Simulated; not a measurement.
## Electronic structure of CoPtO₂ in real space

Input

```
crystal:
  lattice:
    - [1.4122699173, 0.8153744169, 5.9393891094]
    - [-1.4122699173, 0.8153744169, 5.9393891094]
    - [0.0, -1.6307488338, 5.9393891094]
  atoms:
    - { symbol: Pt, position: [0.0, 0.0, 0.0] }
    - { symbol: Co, position: [0.5, 0.5, 0.5], spin: 2.0 }
    - { symbol: O, position: [0.11224403, 0.11224403, 0.11224403] }
    - { symbol: O, position: [0.88775597, 0.88775597, 0.88775597] }
hamiltonian:
  xc: pbesol
  pseudopotentials: { kind: paw }
magnetization:
  spin_polarized: true
kpoints:
  mp_grid: { grid: [11, 11, 11] }
  band_path:
    path:
      - [[0.0, 0.0, 0.0], [0.5, 0.0, 0.0], [0.5, 0.179230997, -0.179230997]]
      - [[0.820769003, 0.5, 0.179230997], [0.5, 0.5, 0.5], [0.0, 0.0, 0.0], [0.3396154985, 0.0, -0.3396154985]]
      - [[0.6603845015, 0.3396154985, 0.0], [0.5, 0.5, 0.0], [0.6603845015, 0.6603845015, 0.179230997], [0.5, 0.5, 0.5]]
      - [[0.5, 0.0, 0.0], [0.820769003, 0.3396154985, 0.3396154985]]
    npoints: 14
scf:
  occupations: { method: fermi_dirac, width: 0.05 }
  n_extra_bands: 10
output:
  forces: true
  stress: true
  eigenvalues: true
  fatbands: true
  write_density: true
  write_potential: true
  elf: true
  volumetric_format: npy
```

Run with:

```sh
dft run input.yaml --threads 2 --pin off --max-ram 5632MiB --backend cpu --events-out ev --progress --plain --runs-dir out
```

Below, planes, directions and counts refer to the conventional cell (a = 2.82 Å, b = 2.82 Å, c = 17.82 Å, α = 90.00°, β = 90.00°, γ = 120.00°).

Space group R-3m; a cell that goes back to a database of computed crystals (as listed there, or changed since), not necessarily the ambient phase; computed pressure about −5 GPa in this cell; the program warned that a starting moment wasn't kept; spin-polarised, but the moments vanished.

These are results of Kohn-Sham DFT of a periodic cell, PBEsol, built-in PAW, not measurements.

In a PAW calculation such maps are meaningful between the atoms, not at the nuclei.

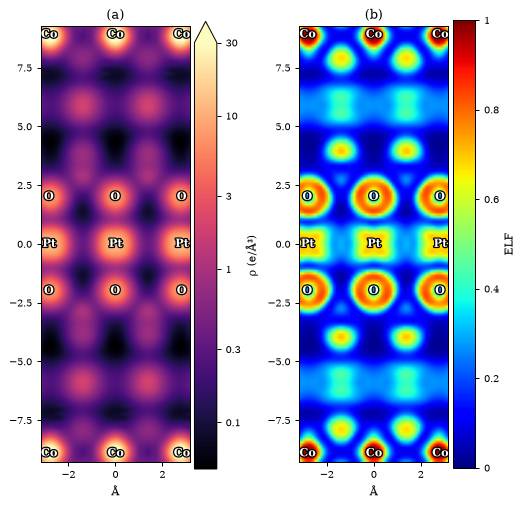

Figure 1. (a) valence electron density; (b) ELF on the (100) plane of the conventional cell.

What does the map show?

Atoms in the plane: Pt, Co and O.
Atoms just off the plane (Pt, 0.8 Å away, Co, 0.8 Å away and O, 0.8 Å away) can leave unmarked features too.
Pt–O (2.00 Å): the density is about 0.88 e/Å³ at the midpoint; the ELF peaks at about 0.85 in the valence shell of O, 0.6 Å from its nucleus, and is about 0.20 at the midpoint.
Between the atoms the lowest density in this plane is 0.05 e/Å³.
The features right at Pt and Co lie inside the PAW spheres, where the map follows smoothed inner orbitals and isn't to be read closely.

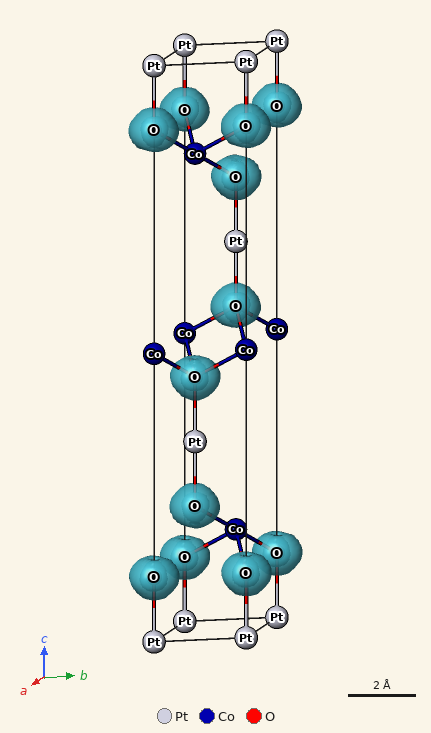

Figure 2. Isosurface of the ELF at 0.75 (cyan), seen slightly off an axis. Core shells and regions of very low density are left out. Sticks mark near contacts.

Identify the bonds, lone pairs and shells in this picture.

The surface consists of six regions wrapped around O (the valence shell of each), counted in one cell of 12 atoms. Any copies at cell faces, edges or corners count once. Profiles from the grid: Co–O (1.90 Å): the ELF peaks at about 0.85 in the valence shell of O, 0.6 Å from its nucleus, and is about 0.20 at the midpoint; no shared electron pair shows on this line.

Metal or insulator at this level of theory?

It has no gap at the Fermi level in this calculation; for some compounds with open d or f shells that is a failure of the functional, or of the magnetic order tried, and not a property.

The PBEsol band structure behind this (4 atoms in its input) took 22 s on 2 threads of Intel Xeon 6975P-C (Granite Rapids), with a peak memory of 0.62 GiB. The host was shared, and the program was a development build.
